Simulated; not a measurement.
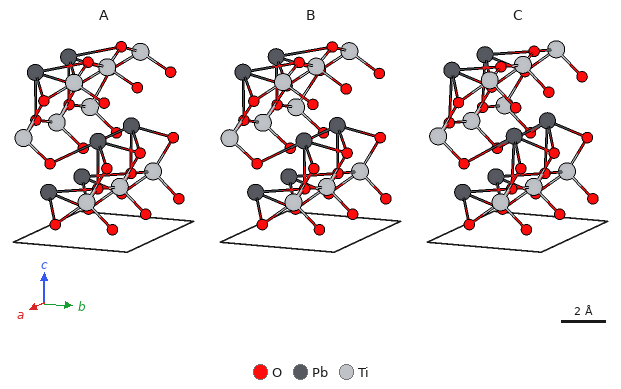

3 geometries from one constrained relaxation of a slab of composition TiPbO$_{3}$ (cut from the P4mm phase), in shuffled order. A ball-and-stick model of the 2 × 1 repeat of the cell, outlined in the plane, without the vacuum (origin shifted), seen slightly off an axis.

Case: clean slab, lower half held. The slab is the (1 0 1) face of TiPbO3. 7 atoms are held fixed.

Method: DFT PBEsol, scalar-relativistic, plane waves, PAW. Settings: plane-wave cutoff 420 eV; k-point mesh 7 × 5 × 1; occupations gaussian; smearing width 0.05 eV; no spin polarisation; dipole correction; atoms relaxed in a fixed cell; force threshold 0.03 eV/Å; at most 70 steps.

Q: Order the frames from highest to lowest energy.

A: C, A, B. They are steps 0, 2, 8, at +1.161 eV per cell of the calculation, +73.3 meV per cell of the calculation relative to the last. Over 8 geometry steps the energy falls by 1.161 eV per cell of the calculation. Largest force component left free by the constraints: 3.2 eV/Å at the start, 0.0057 eV/Å at the end. An O atom moves most: 0.35 Å at 49° to the normal (+c side). By element the largest moves are O 0.35 Å, Pb 0.28 Å, Ti 0.12 Å. The lattice vectors keep their values. Some distances before and after: O–Pb 2.497 → 2.908 Å, O–Pb 2.497 → 2.806 Å, O–Pb 2.782 → 2.506 Å, O–Ti 1.967 → 2.215 Å. Bond angles that change, for instance: O–Ti–O 100.9° → 113.5°, O–Ti–O 87.9° → 98.6°, O–Ti–O 158.2° → 147.6°.

A run of the PBEsol relaxation behind this (15 atoms in its input) took 3.5 min of wall time on 2 threads of Intel Xeon 6975P-C (Granite Rapids), with a peak memory of 1.2 GiB. The command was `dft run input.yaml --threads 2 --pin off --max-ram 5120MiB --backend cpu --events-out ev --progress --plain --runs-dir out`. The host was shared, so the time is rough. The program was a development build.
